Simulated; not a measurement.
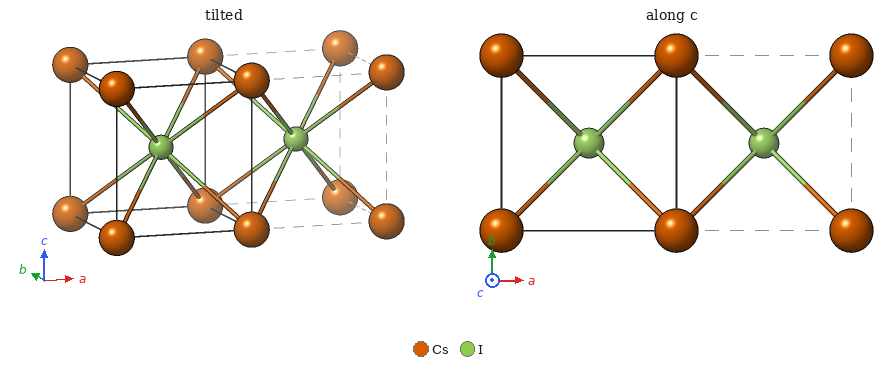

View slightly off an axis and along the c axis, drawn as a ball-and-stick model. One simulation cell is drawn solid; the view covers 2×1×1 cells.

Full input:
```yaml
crystal:
  lattice:
    - [4.3431183933, 0.0, 0.0]
    - [0.0, 4.3431183933, 0.0]
    - [0.0, 0.0, 4.6080831759]
  atoms:
    - { symbol: Cs, position: [0.0, 0.0, 0.0] }
    - { symbol: I, position: [0.5, 0.5, 0.5] }
kpoints:
  mp_grid: { grid: [6, 6, 6] }
  band_path:
    path:
      - [0.0, 0.0, 0.0]
      - [0.0, 0.5, 0.0]
      - [0.5, 0.5, 0.0]
      - [0.5, 0.5, 0.5]
      - [0.0, 0.5, 0.5]
    npoints: 1
hamiltonian:
  xc: pbe
scf:
  occupations: { method: fermi_dirac, width: 0.02 }
  n_extra_bands: 4
output:
  forces: true
  stress: true
  eigenvalues: true
  write_density: true
  write_potential: true
  elf: true
  volumetric_format: npy
```
Run as:
```sh
dft run input.yaml --threads 4 --pin off --max-ram 4608MiB --backend cpu --events-out ev --progress --plain --runs-dir out
```

Level of theory and settings: DFT, PBE, plane waves, PAW, 420 eV cutoff, a 6×6×6 sampling of the Brillouin zone, Fermi-Dirac smearing of 0.02 eV, no spin polarisation.

> Does it come out as a metal, or with a gap?

An insulator at this level, with a gap of 3.77 eV, indirect; the smallest direct gap is 3.84 eV.

> What pressure does the calculation give for this cell?

The computed pressure is 2.3 GPa (compressed: it would expand).

Starting structure: a structure based on an entry of the Crystallography Open Database. The cell was then strained or its atoms displaced on purpose. The program was used for an electronic-structure calculation on it.

The PBE single point behind this (2 atoms in its input) took 2.6 s on 4 threads of Arm Neoverse N1, with a peak memory of 0.4 GiB. The host was shared with other jobs. The program was a development build.
